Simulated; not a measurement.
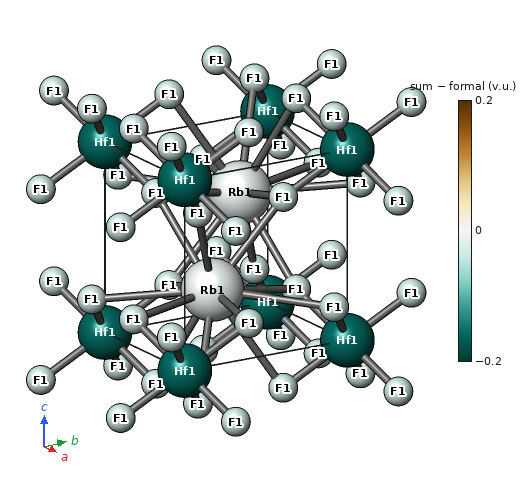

Atoms of Rb2HfF6 in space group P-3m1 coloured by their computed bond-valence sum less the size of their formal valence (view slightly off an axis).

Bond valence s = exp((R0 − d)/b), R0 fitted to published crystal structures with b = 0.37 Å; R0 in Å: Hf4+–F 1.837; Rb+–F 2.113.

The cell is taken from the end point of a relaxation with DFT, PAW plane waves, r2scan.

```
CELL_PARAMETERS angstrom
6.10327 0.00000 0.00000
-3.05163 5.28558 0.00000
0.00000 0.00000 4.77729
ATOMIC_POSITIONS crystal
Hf 0.00000 0.00000 0.00000
F 0.15842 0.84158 0.23022
F 0.15842 0.31684 0.23022
F 0.68316 0.84158 0.23022
F 0.84158 0.15842 0.76978
F 0.31684 0.15842 0.76978
F 0.84158 0.68316 0.76978
Rb 0.33333 0.66667 0.69573
Rb 0.66667 0.33333 0.30427
```

Site labels: Hf1 at 0.000, 0.000, 0.000; F1 at 0.158, 0.842, 0.230; Rb1 at 0.333, 0.667, 0.696.

Which site departs most from its formal valence?

Answer. Hf1, whose sum is 3.84 against 4: it is underbonded, its bonds being long for the ion.

Give the sums of all sites.

Answer.
```csv
site,"x, y, z",formal valence,bond-valence sum,difference
Hf1,"0.000, 0.000, 0.000",+4,3.84,-0.16
F1,"0.158, 0.842, 0.230",−1,0.97,-0.03
Rb1,"0.333, 0.667, 0.696",+1,0.99,-0.01
```

Is the structure strained by this measure?

Answer. The global instability index (root mean square of the differences over all atoms) is 0.06 v.u.: little strain.

The run behind this (9 atoms in its input) took 91 s of wall time on 2 threads of Arm Neoverse V1. Command: `dft run input.yaml --threads 2 --pin off --max-ram 3584MiB --backend cpu --events-out ev --progress --plain --runs-dir out`. The host was shared, and the program was a development build.
